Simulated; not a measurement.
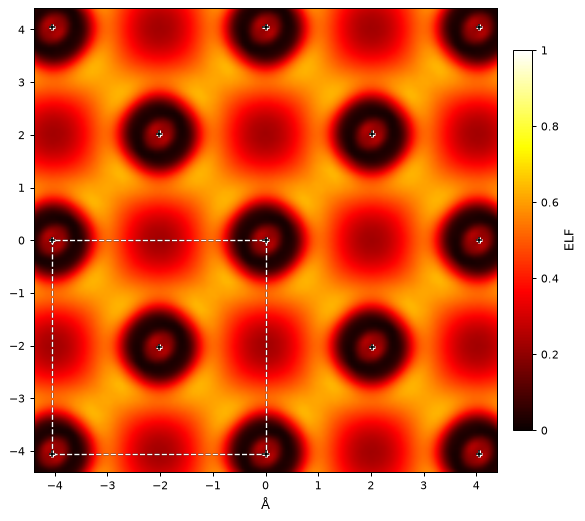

The electron localisation function on a plane through atoms (crosses mark nuclei in the plane).

The calculation used Kohn-Sham DFT of a periodic cell, HSE06, built-in PAW.

Candidates:
A. Si, a = 2.59 Å, b = 2.59 Å, c = 2.43 Å, α = 90.00°, β = 90.00°, γ = 120.00°. Space group P6/mmm; a cell that goes back to a database of computed crystals (as listed there, or changed since), not necessarily the ambient phase; computed pressure about 6 GPa in this cell.
B. Al, a = 4.05 Å, b = 4.05 Å, c = 4.05 Å, α = 90.00°, β = 90.00°, γ = 90.00°. Space group Fm-3m.
C. W, a = 3.23 Å, b = 3.23 Å, c = 3.23 Å, α = 90.00°, β = 90.00°, γ = 90.00°. Space group Im-3m; computed pressure about −18 GPa in this cell.

Q: Which system is this?

A: Candidate B: Al on the (010) plane of the conventional cell, which holds Al. Al–Al (2.86 Å): the ELF peaks at about 0.65 between the atoms.

Run times: 3 timed runs behind this (HSE06 single point) took 6.5 to 13 s of wall time each, on one NVIDIA H100 GPU, with 2 threads of AMD EPYC 7R13 (Zen 3). The hosts were shared, and the program was a development build.
